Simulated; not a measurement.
## Electronic structure of Mo$_{14}$S$_{25}$ (cell with a defect) in real space

Input file:

```
crystal:
  lattice:
    - [4.7777649742, 4.5974064899, -7.4383347221]
    - [1.5925883247, -6.4363690859, -7.4383347221]
    - [-6.3703532989, 1.838962596, -7.4383347221]
  atoms:
    - { symbol: Mo, position: [0.3079145354, 0.7694529969, 0.9232991508] }
    - { symbol: Mo, position: [0.5386837662, 0.8463760739, 0.6156068431] }
    - { symbol: Mo, position: [0.0771453046, 0.69252992, 0.2309914585] }
    - { symbol: Mo, position: [0.6156068431, 0.5386837662, 0.8463760739] }
    - { symbol: Mo, position: [0.1550640064, 0.3851600415, 0.4552951959] }
    - { symbol: Mo, position: [0.2309914585, 0.0771453046, 0.69252992] }
    - { symbol: Mo, position: [0.7694529969, 0.9232991508, 0.3079145354] }
    - { symbol: Mo, position: [0.8474865607, 0.6118210361, 0.534522441] }
    - { symbol: Mo, position: [0.3848376123, 0.4617606892, 0.1540683815] }
    - { symbol: Mo, position: [0.9214516776, 0.3037042725, 0.7724633325] }
    - { symbol: Mo, position: [0.4617606892, 0.1540683815, 0.3848376123] }
    - { symbol: Mo, position: [0.0002222277, 0.0002222277, 0.0002222277] }
    - { symbol: Mo, position: [0.69252992, 0.2309914585, 0.0771453046] }
    - { symbol: Mo, position: [0.908309493, 0.3566384802, 0.5204384976], spin: 2.0 }
    - { symbol: S, position: [0.1353284838, 0.4430207915, 0.2122515607] }
    - { symbol: S, position: [0.6737900222, 0.2891746376, 0.8276361761] }
    - { symbol: S, position: [0.2122515607, 0.1353284838, 0.4430207915] }
    - { symbol: S, position: [0.7507130991, 0.9814823299, 0.0584054068] }
    - { symbol: S, position: [0.8276361761, 0.6737900222, 0.2891746376] }
    - { symbol: S, position: [0.3660977145, 0.5199438684, 0.904559253] }
    - { symbol: S, position: [0.4430207915, 0.2122515607, 0.1353284838] }
    - { symbol: S, position: [0.9814823299, 0.0584054068, 0.7507130991] }
    - { symbol: S, position: [0.5199438684, 0.904559253, 0.3660977145] }
    - { symbol: S, position: [0.0584054068, 0.7507130991, 0.9814823299] }
    - { symbol: S, position: [0.5968669453, 0.5968669453, 0.5968669453] }
    - { symbol: S, position: [0.2891746376, 0.8276361761, 0.6737900222] }
    - { symbol: S, position: [0.0446021347, 0.5061405962, 0.6599867501] }
    - { symbol: S, position: [0.2753713655, 0.5830636732, 0.3522944424] }
    - { symbol: S, position: [0.8138329039, 0.4292175193, 0.9676790578] }
    - { symbol: S, position: [0.3522944424, 0.2753713655, 0.5830636732] }
    - { symbol: S, position: [0.8907559808, 0.1215252116, 0.1984482885] }
    - { symbol: S, position: [0.9676790578, 0.8138329039, 0.4292175193] }
    - { symbol: S, position: [0.5061405962, 0.6599867501, 0.0446021347] }
    - { symbol: S, position: [0.5830636732, 0.3522944424, 0.2753713655] }
    - { symbol: S, position: [0.1215252116, 0.1984482885, 0.8907559808] }
    - { symbol: S, position: [0.6599867501, 0.0446021347, 0.5061405962] }
    - { symbol: S, position: [0.1984482885, 0.8907559808, 0.1215252116] }
    - { symbol: S, position: [0.736909827, 0.736909827, 0.736909827] }
    - { symbol: S, position: [0.4292175193, 0.9676790578, 0.8138329039] }
  host:
    lattice:
      - [1.5925883247, 0.919481298, 7.4383347221]
      - [-1.5925883247, 0.919481298, 7.4383347221]
      - [0.0, -1.838962596, 7.4383347221]
    atoms:
      - { symbol: Mo, position: [0.9997777723, 0.9997777723, 0.9997777723] }
      - { symbol: S, position: [0.4031330547, 0.4031330547, 0.4031330547] }
      - { symbol: S, position: [0.263090173, 0.263090173, 0.263090173] }
basis:
  ecutwfc: 420
  xc_grid: 2
kpoints:
  mp_grid: { grid: [2, 2, 2], shift: [0.5, 0.5, 0.5] }
hamiltonian:
  xc: pbe
scf:
  occupations: { method: gaussian, width: 0.01 }
output:
  forces: true
  stress: false
  eigenvalues: true
  populations: true
  charged_corrections:
    defect_position: [0.90455925, 0.36609771, 0.51994387]
    epsilon: [[12.869, 0.0, 0.0], [0.0, 12.869, 0.0], [0.0, 0.0, 3.268]]
  write_density: true
  write_potential: true
  elf: true
  volumetric_format: npy
magnetization:
  spin_polarized: true
relax:
  adjacent_minimum: "off"
  f_tol: 0.025
  max_steps: 45
```

Launched as:

```sh
dft run input.yaml --threads 4 --pin off --max-ram 10240MiB --backend cpu --events-out ev --progress --plain --runs-dir out
```

The fields are those of the run's last geometry, not of the input's.

Spin-polarised.

Method: DFT PBE, scalar-relativistic, plane waves, PAW.

In a PAW calculation such maps are meaningful between the atoms, not at the nuclei.

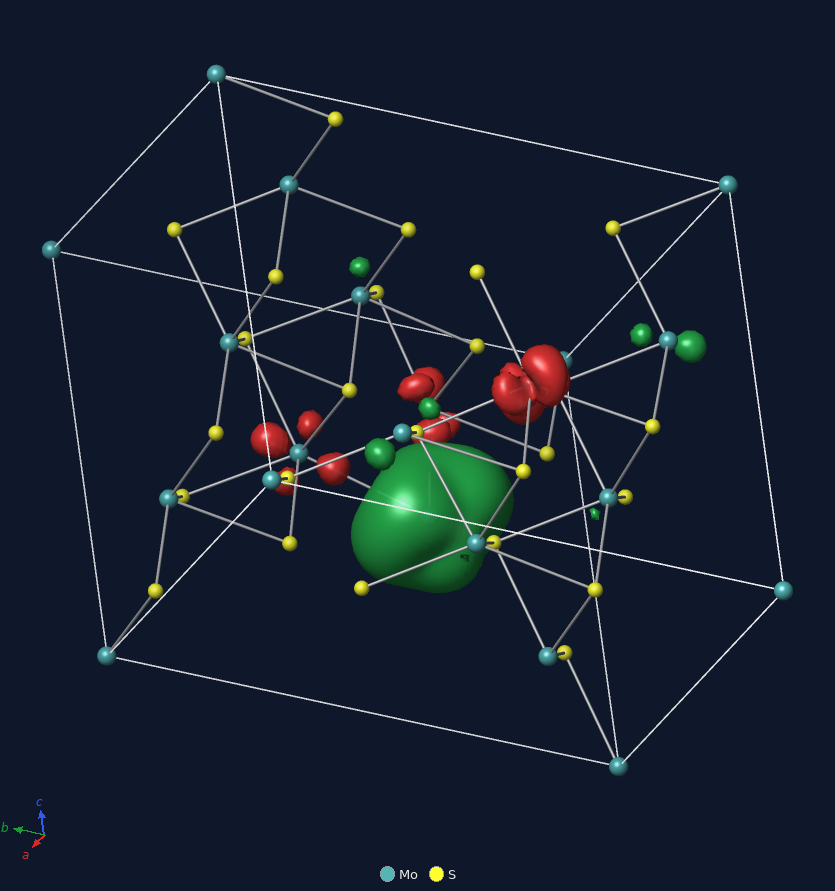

Figure 1. Isosurfaces of the spin density (up minus down) at +0.03 (green) and −0.03 e/Å³ (red), seen at an oblique angle. Sticks mark near contacts.

**Which atoms carry the moments, and with what signs?**

The largest spin moments sit on Mo: +1.4 μB in one cell of 39 atoms, with smaller moments on other sites: Mo (±0.11 μB): a single local moment. The cell of the calculation (39 atoms) carries 2.0 μB of net spin moment.

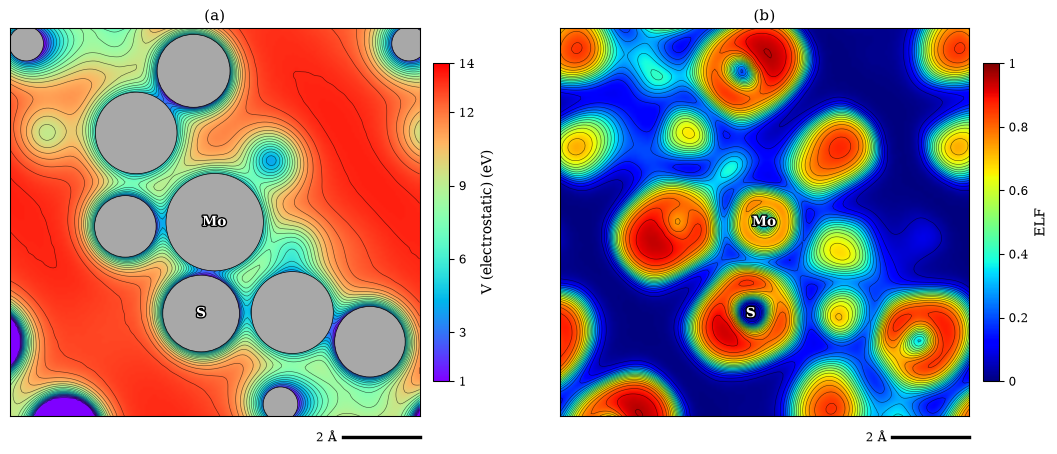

Figure 2. (a) electrostatic potential energy of an electron; (b) electron localisation function on the (100) plane of the calculation cell. Grey discs cover the atomic cores in the potential map.

**Read the bonding off the picture.**

The plane passes through Mo and S nuclei. Atoms just off the plane (Mo, 0.7 Å away and S, 0.3 Å away) can leave unmarked features too. The features right at Mo lie inside the PAW spheres, where the map follows smoothed inner orbitals and isn't to be read closely. Outside the cores the potential energy rises away from the atoms and is highest about 2.3 Å from the nearest atoms; its zero is arbitrary.

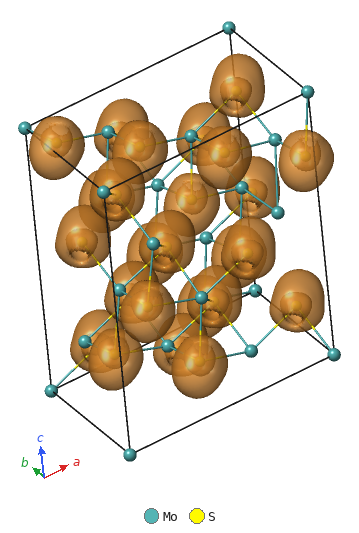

Figure 3. Isosurface of the ELF at 0.75 (orange), seen slightly off an axis. Only the valence region is drawn (cores and ρ < 0.01 e/Å³ removed). Sticks mark near contacts.

**What do the ELF domains correspond to?**

At this value the surface marks out 25 regions wrapped around S (the valence shell of each), counted in one cell of 39 atoms. Any copies at cell faces, edges or corners count once. Profiles from the grid: Mo–S (2.38 Å): the ELF peaks at about 0.85 in the valence shell of S, 0.8 Å from its nucleus, and is about 0.45 at the midpoint. Mo–Mo (2.55 Å): the ELF is about 0.45 at the midpoint.

**Does the calculation give a band gap?**

It is gapped, with a Kohn–Sham gap of 0.35 eV on the k-point mesh, an upper bound to the gap of this method.

The PBE relaxation behind this (39 atoms in its input) took 12 min on 4 threads of Arm Neoverse V2, with a peak memory of 3.7 GiB. The machine was shared, and the program was a development build.
